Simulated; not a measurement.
Consider TaAl$_{3}$.

Input

```
crystal:
  lattice:
    - [-1.8901959403, 1.8901959403, 4.1950432436]
    - [1.8901959403, -1.8901959403, 4.1950432436]
    - [1.8901959403, 1.8901959403, -4.1950432436]
  atoms:
    - { symbol: Ta, position: [0.5, 0.5, 0.0] }
    - { symbol: Al, position: [0.0, 0.0, 0.0] }
    - { symbol: Al, position: [0.75, 0.25, 0.5] }
    - { symbol: Al, position: [0.25, 0.75, 0.5] }
basis:
  ecutwfc: 420
kpoints:
  mp_grid: { grid: [16, 16, 16] }
hamiltonian:
  xc: pbe
scf:
  occupations: { method: gaussian, width: 0.1 }
output:
  forces: true
  stress: true
  eigenvalues: true
  write_density: true
  write_potential: true
  elf: true
  volumetric_format: npy
relax:
  adjacent_minimum: "off"
  f_tol: 0.01
  max_steps: 30
  cell: { stress_tol: 0.1, fix: [volume] }
```

Run with:

```sh
dft run input.yaml --threads 1 --pin off --max-ram 2560MiB --backend cpu --events-out ev --progress --plain --runs-dir out
```

Below, planes, directions and counts refer to the conventional cell (a = 3.78 Å, b = 3.78 Å, c = 8.39 Å, α = 90.00°, β = 90.00°, γ = 90.00°).

The fields are those of the relaxed geometry.

Space group I4/mmm; changed on purpose from its base cell (volume × 0.94, shape and atoms relaxed); computed pressure about 9 GPa in this cell.

Computed with DFT PBE, scalar-relativistic, plane waves, PAW.

What can the converged valence pseudo-density and electron localisation function tell about the bonding?

Ta–Al (2.82 Å): ρ at the midpoint is about 0.28 e/Å³; the ELF is about 0.40 at the midpoint.
Al–Al (2.82 Å): the density is about 0.22 e/Å³ at the midpoint; the ELF is about 0.55 at the midpoint.

Does the calculation give a band gap?

It has no gap at the Fermi level in this calculation.

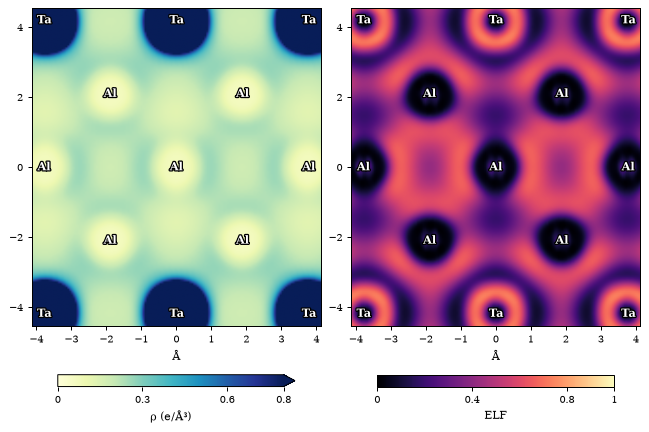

Computed valence pseudo-density and electron localisation function on the (100) plane of the conventional cell, in this order. 

The density is the valence pseudo-density of a PAW calculation; it isn't the true density close to the nuclei.

Run time: the PBE fixed-volume relaxation behind this (4 atoms in its input) took 2.3 min on one thread (processor not recorded). The program was a development build.
